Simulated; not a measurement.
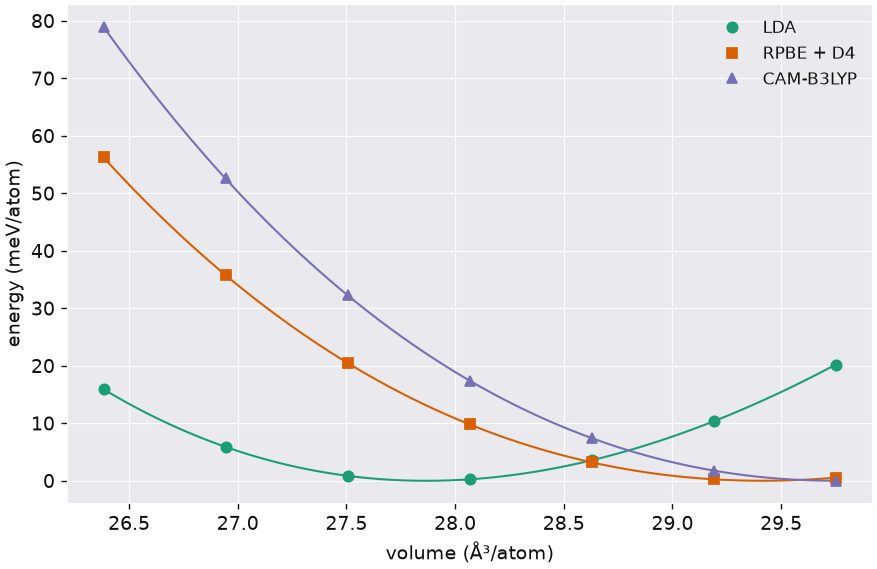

Plotted: energy against volume, with one curve for each functional, for HgSe (space group F-43m).

How it was computed, with an electronic-structure code: plane-wave DFT, no spin polarisation; energies at scaled volumes of the given cell, shape and fractions fixed, counted from the fit's minimum, third-order Birch-Murnaghan fit. All runs: no spin polarisation.

occupations Fermi–Dirac; smearing width 0.05 eV; potentials built-in PAW; wave cutoff 420 eV; density cutoff 1680 eV.

Settings that differ: LDA: k mesh 8×8×8; RPBE + D4: k mesh 8×8×8; CAM-B3LYP: k mesh 4×4×4.

### Order the curves by fitted equilibrium volume, smallest first.

LDA 27.866, RPBE + D4 29.415, CAM-B3LYP 29.746 Å³/atom.

### Order the curves by fitted bulk modulus, smallest first.

RPBE + D4 46.2, CAM-B3LYP 52.5, LDA 57.9 GPa.

Caveats: coarse k mesh (CAM-B3LYP); the fit and the printed pressures may not fully agree, or the minimum may lie near the end of the range (CAM-B3LYP); the functional was run on potentials made for another functional (RPBE + D4, CAM-B3LYP); spin-orbit coupling left out, heavy elements.

The computed values:

LDA:
```json
{"volume (Å³/atom)": "26.38", "energy (meV/atom)": "15.91"}
{"volume (Å³/atom)": "26.94", "energy (meV/atom)": "5.89"}
{"volume (Å³/atom)": "27.51", "energy (meV/atom)": "0.87"}
{"volume (Å³/atom)": "28.07", "energy (meV/atom)": "0.25"}
{"volume (Å³/atom)": "28.63", "energy (meV/atom)": "3.57"}
{"volume (Å³/atom)": "29.19", "energy (meV/atom)": "10.34"}
{"volume (Å³/atom)": "29.75", "energy (meV/atom)": "20.19"}
```

RPBE + D4:
```json
{"volume (Å³/atom)": "26.38", "energy (meV/atom)": "56.24"}
{"volume (Å³/atom)": "26.94", "energy (meV/atom)": "35.77"}
{"volume (Å³/atom)": "27.51", "energy (meV/atom)": "20.49"}
{"volume (Å³/atom)": "28.07", "energy (meV/atom)": "9.80"}
{"volume (Å³/atom)": "28.63", "energy (meV/atom)": "3.21"}
{"volume (Å³/atom)": "29.19", "energy (meV/atom)": "0.25"}
{"volume (Å³/atom)": "29.75", "energy (meV/atom)": "0.54"}
```

CAM-B3LYP:
```json
{"volume (Å³/atom)": "26.38", "energy (meV/atom)": "78.93"}
{"volume (Å³/atom)": "26.94", "energy (meV/atom)": "52.58"}
{"volume (Å³/atom)": "27.51", "energy (meV/atom)": "32.24"}
{"volume (Å³/atom)": "28.07", "energy (meV/atom)": "17.43"}
{"volume (Å³/atom)": "28.63", "energy (meV/atom)": "7.42"}
{"volume (Å³/atom)": "29.19", "energy (meV/atom)": "1.77"}
{"volume (Å³/atom)": "29.75", "energy (meV/atom)": "0.00"}
```

Wall-clock times with 2 atoms in the input: LDA single point (7 runs), 5.6 to 8.1 s each; RPBE+D4 single point (7 runs), 7 to 11 s each; LDA equation of state, 45 s; RPBE+D4 equation of state, 60 s; CAM-B3LYP single point (7 runs), 72 s to 1.7 min each; CAM-B3LYP equation of state, 10 min. They ran on 2 threads of Intel Xeon at 2.5 GHz (Skylake/Cascade Lake). This isn't a like-for-like benchmark. The hosts were shared, so the times are rough. The program was a development build.
